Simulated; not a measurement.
**Single-point calculation, with input and output: MoN**

The run: single-point calculation of MoN (P-6m2, 2 atoms in the cell). Method and program: DFT, r2SCAN, plane waves, PAW.

The structure derives from a Materials Project entry. The run did not end well. Figures and captions count atoms from 1; the log counts them from 0 in places.

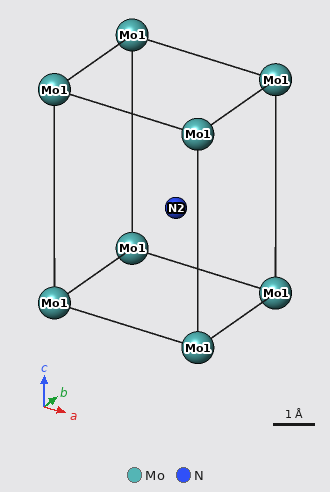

Figure 1. The structure (ball-and-stick view of the cell of the calculation, seen slightly off an axis; atoms are numbered from 1 in the order of the input).

## The input
```yaml
crystal:
  lattice:
    - [5.52833962, 0.0, 0.0]
    - [-2.76416981, 4.78768256, 0.0]
    - [0.0, 0.0, 5.44528488]
  atoms:
    - { symbol: Mo, position: [0.0, 0.0, 0.0] }
    - { symbol: "N", position: [0.6666666667, 0.3333333333, 0.5] }
basis:
  ecutwfc: 500
kpoints:
  mp_grid: { grid: [18, 18, 14] }
hamiltonian:
  xc: r2scan
scf:
  occupations: { method: gaussian, width: 0.1 }
  max_iter: 50
output:
  forces: true
  eigenvalues: true
  stress: true
```

Machine: 1 thread of Intel Xeon (Sapphire Rapids), 192 GiB of memory available, shared host.

Run as:
```bash
dft run input.yaml --threads 1 --pin off --max-ram 2560MiB --backend cpu --events-out ev --progress --plain --runs-dir out
```

## Log
```
Engine: dft, x86_64-unknown-linux-gnu
Pseudopotentials: kind: paw
Pseudopotential: Mo, paw, valence charge 14, recommended cutoff 500 eV (meta_gga), Mo.paw
Pseudopotential: N, paw, valence charge 5, recommended cutoff 500 eV (meta_gga), N.paw
Functional definition: r2SCAN
  parameter k0 = 0.174
  parameter k1 = 0.065
  parameter a1 = 4.9479
  exchange = r2scan_x(k0 = k0, k1 = k1, a1 = a1)
  correlation = r2scan_c
Crystal: 2 atoms, lattice volume = 144.125 Å³
Basis set: ecut = 500 eV, 3637 PW (Γ), exchange–correlation on 180×180×160 points (64 copies of the dense FFT grid, shifted against one another)
Bands: 14, of which v1, the nominal top of the filled ones, is band 10 counted from 1 (9 counted from 0)
Symmetry: 12 space group operations
Space group: P-6m2 (ITA 187), of the structure as read, at distance tolerance 5.2e-5 Å
k-points: 296 of 4536 (time reversal used)
Non-local potential: Mo, projectors of the file, l = 0: 3, l = 1: 2, l = 2: 2, l = 3: 1
Non-local potential: N, projectors of the file, l = 0: 2, l = 1: 2, l = 2: 1
PAW form: soft (Blöchl's): semilocal exchange-correlation on the pseudo side does not see the compensation charge
PAW frozen core: Mo, regenerated for the run's functional (the file was generated under x = pbe(κ = 0.804, μ = 0.2195149727645171), c = pbe(β = 0.06672455060314922))
PAW frozen core: N, regenerated for the run's functional (the file was generated under x = pbe(κ = 0.804, μ = 0.2195149727645171), c = pbe(β = 0.06672455060314922))
PAW one-centre angular grid: Mo, 590 points (default); XC on 160 Gauss nodes
PAW one-centre angular grid: N, 302 points (default); XC on 160 Gauss nodes
Initial density: superposition of atomic densities (neutral atoms: chi_scale 0, normalization atom), corrected by the library's trained network
Initial wavefunctions: pseudopotential atomic-orbital guess
Functional: x = r2scan, c = r2scan; τ floored in thin density (d = 2e-4 eV/Å³)
SCF iter   1: F=—  HF=-5335.551213 eV  |F-HF|=—  |Δ(HF+E_count)|=         —  Δρ=6.79e-2  dr2=1.83e1  dr2_τ=7.54e-1  ethr=1.77e-3  ⟨swp⟩=5.5  Hψ=41198  notcnv=0
automatic band count: the SCF goes on with 18 bands, as 14 were too few: the levels above may hold too much charge
preconditioner: auto → LDOS  [metal: Δε(μ)=0.000 eV  Ē_g=3.047 eV  σ=0.100 eV  W_gap=0.00  n_scr=20 (ndim 8)  ℏωp=9.3 eV  f_vac=0.227  D(μ)=27.21/eV (n_scr^D=490)  β→1.0]
SCF iter   2: F=—  HF=-5336.268621 eV  |F-HF|=—  |Δ(HF+E_count)|=   7.17e-1  Δρ=1.26e-1  dr2=6.12e1  dr2_τ=5.24e0  ethr=1.77e-3  ⟨swp⟩=3.0  Hψ=13544  notcnv=0  defer=258  recentre
SCF iter   3: F=—  HF=-5335.292889 eV  |F-HF|=—  |Δ(HF+E_count)|=   9.76e-1  Δρ=2.93e-2  dr2=2.85e0  dr2_τ=8.04e-2  ethr=1.77e-3  ⟨swp⟩=3.2  Hψ=10404  notcnv=0  defer=258
SCF iter   4: F=—  HF=-5335.322657 eV  |F-HF|=—  |Δ(HF+E_count)|=   2.98e-2  Δρ=2.03e-2  dr2=9.25e-1  dr2_τ=3.49e-2  ethr=1.77e-3  ⟨swp⟩=2.0  Hψ=7984  notcnv=0  defer=272
SCF iter   5: F=—  HF=-5335.477864 eV  |F-HF|=—  |Δ(HF+E_count)|=   1.55e-1  Δρ=4.07e-2  dr2=5.53e0  dr2_τ=2.88e-1  ethr=1.77e-3  ⟨swp⟩=2.0  Hψ=7776  notcnv=0  defer=272  recentre
SCF iter   6: F=—  HF=-5335.366664 eV  |F-HF|=—  |Δ(HF+E_count)|=   1.11e-1  Δρ=2.66e-2  dr2=2.47e0  dr2_τ=1.06e-1  ethr=1.77e-3  ⟨swp⟩=2.0  Hψ=7563  notcnv=0  defer=272
SCF iter   7: F=—  HF=-5335.401441 eV  |F-HF|=—  |Δ(HF+E_count)|=   3.48e-2  Δρ=1.43e-2  dr2=2.68e-1  dr2_τ=1.41e-2  ethr=1.77e-3  ⟨swp⟩=2.0  Hψ=7291  notcnv=0  defer=273
SCF iter   8: F=—  HF=-5335.374995 eV  |F-HF|=—  |Δ(HF+E_count)|=   2.64e-2  Δρ=1.14e-2  dr2=1.68e-1  dr2_τ=1.02e-2  ethr=1.41e-3  ⟨swp⟩=2.0  Hψ=7005  notcnv=0  defer=279
```

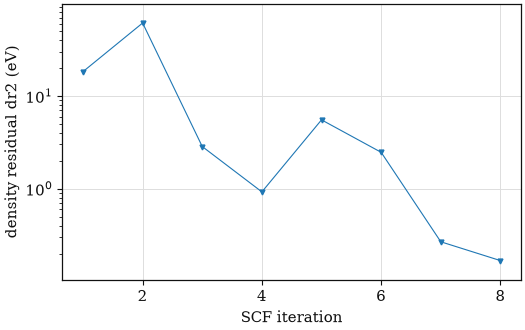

Figure 2. Convergence of the self-consistent field: density residual dr2 against the SCF iteration. The run ended after 8 iterations.

## Outcome

```tsv
quantity	value
outcome	stopped at the time limit
space group (tolerance 0.01 Å)	P-6m2 (187)
wall time	72 s
peak memory	1.3 GiB
```

## Diagnosis

A setting was made wrong on purpose: a lattice typed in bohr (`crystal.lattice`). Numbers in bohr are read as ångström, so the cell is 1.89 times too large and the atoms hardly bond. The run was cut off by its time limit, so the output is incomplete.
